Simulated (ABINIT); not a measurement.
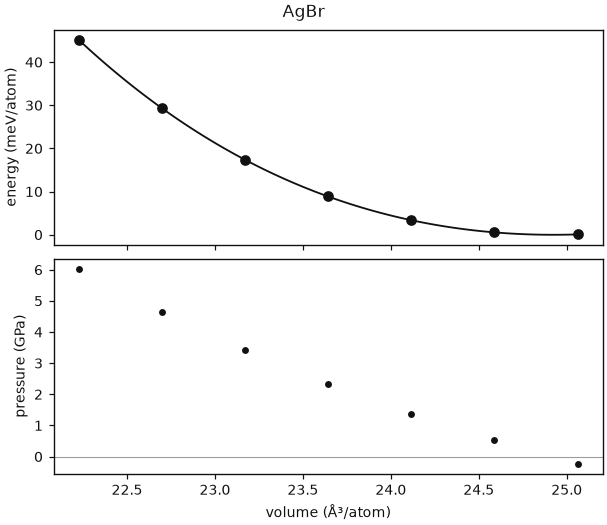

The picture above shows the energy and pressure against volume for AgBr, space group Fm-3m (No. 225).

Cell as given: a = 4.059 Å, b = 4.059 Å, c = 4.059 Å, α = 60.00°, β = 60.00°, γ = 60.00°; 2 atoms.

How it was computed, with ABINIT 10.8.3: plane-wave DFT, spinors without magnetism; energies at scaled volumes of the given cell, shape and fractions fixed, counted from the fit's minimum, third-order Birch-Murnaghan fit. Level: PBE, spin-orbit coupling, no spin polarisation.

```json
{"setting": "k mesh", "value": "8×8×8"}
{"setting": "occupations", "value": "Fermi–Dirac"}
{"setting": "smearing width", "value": "0.05 eV"}
{"setting": "potentials", "value": "JTH PAW PBE v2.0"}
{"setting": "wave cutoff", "value": "462.6 eV"}
{"setting": "program settings", "value": "ecut fine grid 925.187 eV"}
```

> How stiff is the solid, and where is its volume at rest?

A third-order Birch–Murnaghan fit gives V0 = 24.93 Å³/atom, B0 = 38.4 GPa and B′ = 5.7.

> What does the pressure do across the range?

It falls from 6.03 GPa at volume 22.23 Å³/atom to −0.23 GPa at 25.06 Å³/atom, and changes sign near 24.92 Å³/atom.

Note: pressures at fixed basis lie under the slope of the energies.

The computed values:

| volume (Å³/atom) | energy (meV/atom) | pressure (GPa) |
| --- | --- | --- |
| 22.23 | 45.16 | 6.03 |
| 22.70 | 29.37 | 4.65 |
| 23.17 | 17.36 | 3.42 |
| 23.64 | 8.87 | 2.33 |
| 24.12 | 3.38 | 1.38 |
| 24.59 | 0.57 | 0.52 |
| 25.06 | 0.08 | −0.23 |

Cost: the PBE equation of state with spin-orbit coupling behind this (2 atoms in its input) took 5.1 min on one thread of Arm Neoverse V2. The command was `abinit run.abi > log 2>&1`. The host was shared with other jobs.
